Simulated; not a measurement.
# TiO$_{2}$: single-point calculation (part 1 of 2)

The run: single-point calculation of TiO$_{2}$ (slab, 18 atoms in the cell). Method and program: DFT PBEsol, scalar-relativistic, plane waves, PAW, no spin polarisation.

The structure derives from an entry of the Crystallography Open Database. It belongs to a series of runs on one base structure; here: (0 0 1) slab cut from the bulk. Figures and captions count atoms from 1; the log counts them from 0 in places.

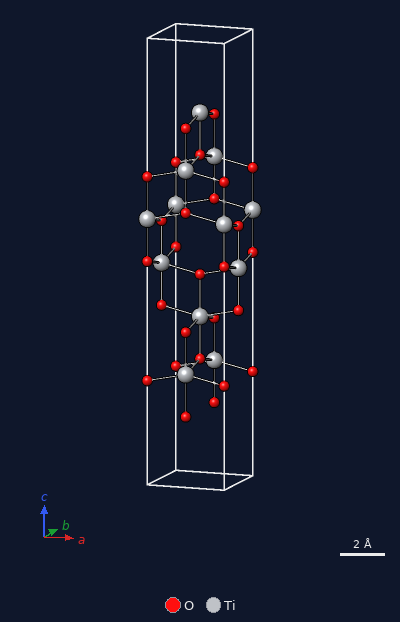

**Figure 1.** The structure (ball-and-stick view of the cell of the calculation, with the vacuum cut short, seen slightly off an axis). An atom can appear more than once, as a periodic image.

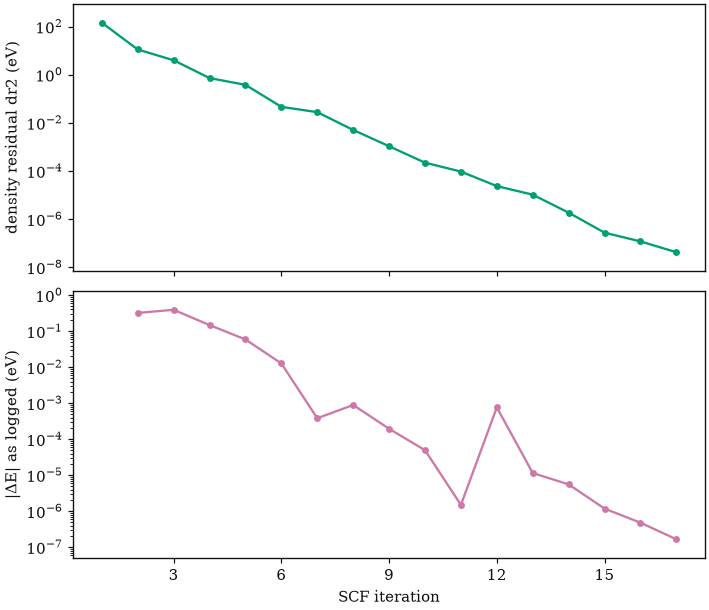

**Figure 2.** Convergence of the self-consistent field: density residual dr2 and size of the energy change against the SCF iteration. The residual falls at every step.

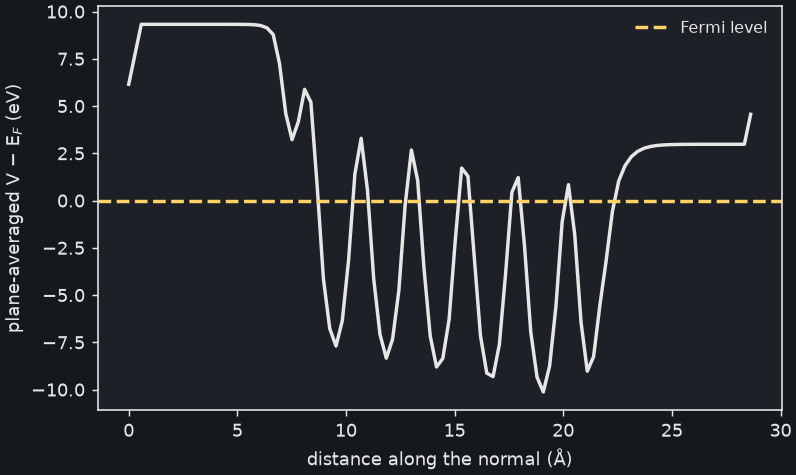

**Figure 3.** Plane average of the electrostatic potential energy of an electron across the cell, from the Fermi level. The vacuum level lies 2.98 eV above the Fermi level on the upper side and 9.32 eV on the lower.

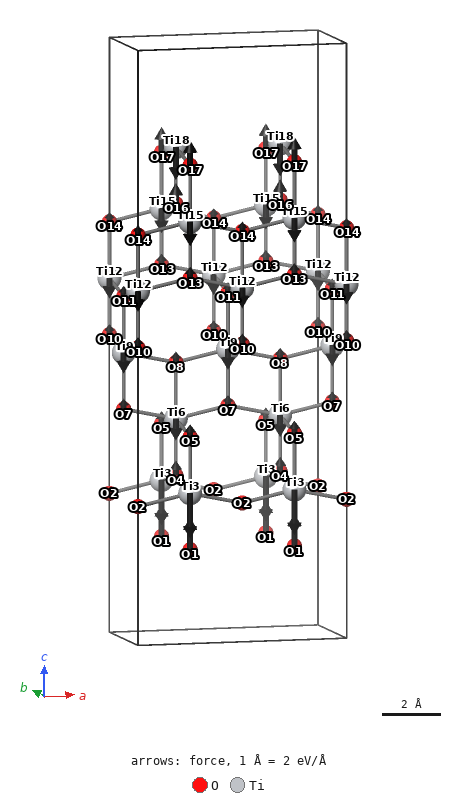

**Figure 4.** Forces on the atoms as black arrows (ball-and-stick view of the 2 × 1 repeat of the cell, with the vacuum cut short, seen slightly off an axis; atoms are numbered from 1 in the order of the input); the smallest are left out. The largest act on Ti3 (3.20 eV/Å); Ti18 (2.30 eV/Å); O1 (2.27 eV/Å); O17 (1.77 eV/Å), among others. The geometry is not a stationary point of this energy.

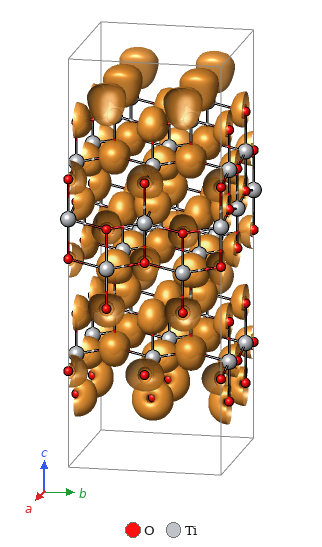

**Figure 5.** Isosurface of the electron localisation function at 0.7 (orange), seen slightly off an axis. Only the valence region is drawn (cores and ρ < 0.01 e/Å³ removed). Sticks mark near contacts. Values along some short contacts: Ti–O (1.93 Å): the ELF is about 0.20 at the midpoint (no shared pair; the contact is polar). Ti–O (1.98 Å): the ELF is about 0.20 at the midpoint (no shared pair; the contact is polar). The plotted fields are those of the smooth pseudo-waves, so they aren't physical inside the PAW spheres.

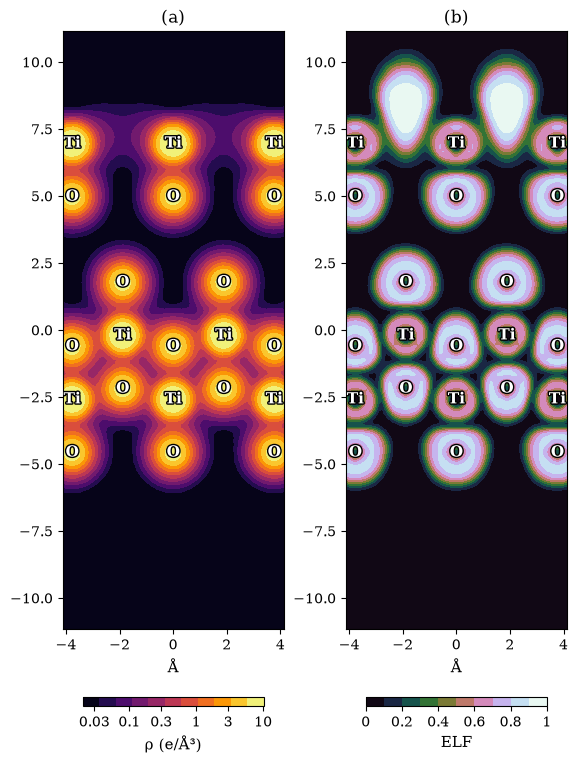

**Figure 6.** (a) valence charge density (pseudo); (b) ELF on the (010) plane of the calculation cell, a cut from vacuum to vacuum. Atoms in the plane: O and Ti. Ti–O (1.93 Å): ρ is about 0.75 e/Å³ halfway; the ELF is about 0.25 at the midpoint; no shared pair; the contact is polar. Ti–O (1.98 Å): ρ is about 0.68 e/Å³ halfway; the ELF is about 0.25 at the midpoint (no shared pair; the contact is polar). The density dies away to nearly zero in the vacuum. The strong features right at Ti lie inside the PAW spheres (semicore, d or f shells) and say nothing about bonding.

These pictures come from the run below.

### The input
```yaml
crystal:
  lattice:
    - [3.7706690424, 0.0, 0.0]
    - [0.0, 3.7706690424, 0.0]
    - [0.0, 0.0, 28.9149261691]
  atoms:
    - { symbol: O, position: [0.5, 0.0, 0.2593816064] }
    - { symbol: O, position: [0.0, 0.0, 0.3139357865] }
    - { symbol: Ti, position: [0.5, 0.0, 0.3279277598] }
    - { symbol: O, position: [0.5, 0.5, 0.3419197332] }
    - { symbol: O, position: [0.5, 0.0, 0.3964739132] }
    - { symbol: Ti, position: [0.5, 0.5, 0.4104658866] }
    - { symbol: O, position: [0.0, 0.5, 0.4244578599] }
    - { symbol: O, position: [0.5, 0.5, 0.4790120399] }
    - { symbol: Ti, position: [0.0, 0.5, 0.4930040133] }
    - { symbol: O, position: [0.0, 0.0, 0.5069959867] }
    - { symbol: O, position: [0.0, 0.5, 0.5615501667] }
    - { symbol: Ti, position: [0.0, 0.0, 0.5755421401] }
    - { symbol: O, position: [0.5, 0.0, 0.5895341134] }
    - { symbol: O, position: [0.0, 0.0, 0.6440882934] }
    - { symbol: Ti, position: [0.5, 0.0, 0.6580802668] }
    - { symbol: O, position: [0.5, 0.5, 0.6720722402] }
    - { symbol: O, position: [0.5, 0.0, 0.7266264202] }
    - { symbol: Ti, position: [0.5, 0.5, 0.7406183936] }
basis:
  ecutwfc: 420
kpoints:
  mp_grid: { grid: [7, 7, 1] }
hamiltonian:
  xc: pbesol
scf:
  occupations: { method: gaussian, width: 0.05 }
output:
  forces: true
  stress: true
  eigenvalues: true
  write_density: true
  write_potential: true
  elf: true
  volumetric_format: npy
efield:
  axis: 3
  dipole_correction: true
  ramp_width: 0.04
```

Launch command:
```bash
dft run input.yaml --threads 2 --pin off --max-ram 5120MiB --backend cpu --events-out ev --progress --plain --runs-dir out
```

### What the program printed
```
Engine: dft, x86_64-unknown-linux-gnu
Pseudopotentials: kind: paw
Pseudopotential: O, paw, valence charge 6, recommended cutoff 420 eV (normal), O.paw
Pseudopotential: Ti, paw, valence charge 12, recommended cutoff 420 eV (normal), Ti.paw
Functional definition: PBEsol
  exchange = pbesol_x
  correlation = pbesol_c
Crystal: 18 atoms, lattice volume = 411.111 Å³
Basis set: ecut = 420 eV, 8009 PW (Γ), exchange–correlation on 54×54×400 points (8 copies of the dense FFT grid, shifted against one another)
Bands: 90, of which v1, the nominal top of the filled ones, is band 72 counted from 1 (71 counted from 0)
Symmetry: 4 space group operations
Space group: Pmm2 (ITA 25), of the structure as read, at distance tolerance 7.4e-5 Å
k-points: 16 of 49
Non-local potential: O, projectors of the file, l = 0: 2, l = 1: 2, l = 2: 1
Non-local potential: Ti, projectors of the file, l = 0: 3, l = 1: 2, l = 2: 3, l = 3: 1
PAW form: soft (Blöchl's): semilocal exchange-correlation on the pseudo side does not see the compensation charge
PAW frozen core: O, regenerated for the run's functional, and the local potential with it (the file was generated under x = pbe(κ = 0.804, μ = 0.2195149727645171), c = pbe(β = 0.06672455060314922))
PAW frozen core: Ti, regenerated for the run's functional, and the local potential with it (the file was generated under x = pbe(κ = 0.804, μ = 0.2195149727645171), c = pbe(β = 0.06672455060314922))
PAW one-centre angular grid: O, 110 points (default); XC on 64 Gauss nodes
PAW one-centre angular grid: Ti, 590 points (default); XC on 64 Gauss nodes
Initial density: superposition of atomic densities (neutral atoms: chi_scale 0, normalization atom), corrected by the library's trained network
Initial wavefunctions: pseudopotential atomic-orbital guess
Functional: x = pbesol(κ = 0.804, μ = 0.12345679012345678), c = pbesol(β = 0.046)
```

Timing: a run of the PBEsol single point behind this (18 atoms in its input) took 80 s of wall time on 2 threads of Arm Neoverse V1, with a peak memory of 0.98 GiB. The host was shared, so the time is rough. The program was a development build.
